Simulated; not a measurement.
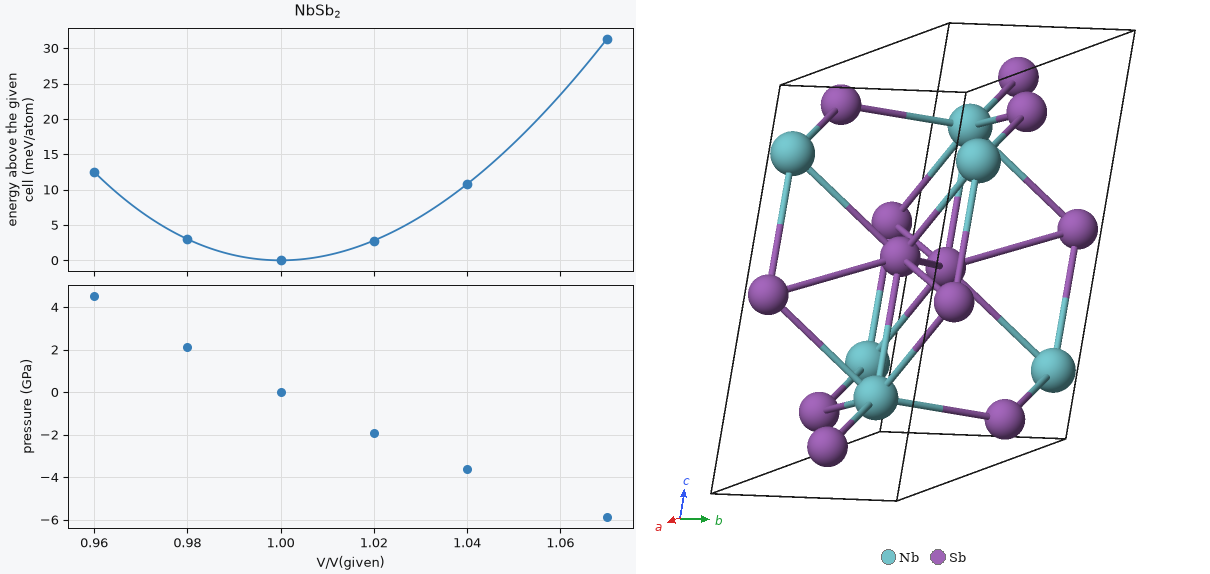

The plot gives the computed energy above the given cell and pressure against V/V(given) for NbSb₂, space group C2/m (No. 12). The conventional cell is drawn beside the plot.

Structure:
```cif
data_structure
_symmetry_space_group_name_H-M 'P 1'
_symmetry_Int_Tables_number 1
_cell_length_a 5.4602
_cell_length_b 5.4602
_cell_length_c 8.4011
_cell_angle_alpha 118.190
_cell_angle_beta 118.190
_cell_angle_gamma 39.380
_cell_volume 137.46
loop_
_atom_site_label
_atom_site_type_symbol
_atom_site_fract_x
_atom_site_fract_y
_atom_site_fract_z
_atom_site_occupancy
Nb1 Nb 0.15184 0.15184 0.19068 1
Nb2 Nb 0.84816 0.84816 0.80932 1
Sb1 Sb 0.40459 0.40459 0.10932 1
Sb2 Sb 0.59541 0.59541 0.89068 1
Sb3 Sb 0.85107 0.85107 0.46432 1
Sb4 Sb 0.14893 0.14893 0.53568 1
```

Calculation: plane-wave density functional theory, PAW datasets, Gaussian smearing 0.05 eV: equation of state, the given cell scaled in volume with shape and atoms relaxed at each volume; third-order Birch-Murnaghan fit. Level: r2SCAN, no spin polarisation.

PAW set soft_2; wave cutoff 500 eV; k mesh 8×8×4; symmetry use detected.

V(given) is 22.91 Å³/atom.

> How stiff is the solid, and where is its volume at rest?

A third-order Birch–Murnaghan fit gives V0 = 22.91 Å³/atom, B0 = 101 GPa and B′ = 4.6.

> Read off the course of the pressure.

It falls from 4.5 GPa at V/V(given) 0.96 to −5.9 GPa at 1.07, and changes sign near 1.00.

> Is there a gap?

No, the levels on the k mesh show a metal at every point.

Wall time of the runs with 6 atoms in the input, where recorded: r2SCAN fixed-volume relaxation (5 runs), 33 to 41 s each; r2SCAN single point, 46 s. They ran on 4 threads of Intel Xeon 6975P-C (Granite Rapids). Launch command: `dft run input.yaml --threads 4 --pin off --max-ram 7168MiB --backend cpu --events-out ev --progress --plain --runs-dir out`. The times give a sense of scale, and aren't a controlled comparison. The hosts were shared, so the times are rough. The program was a development build.
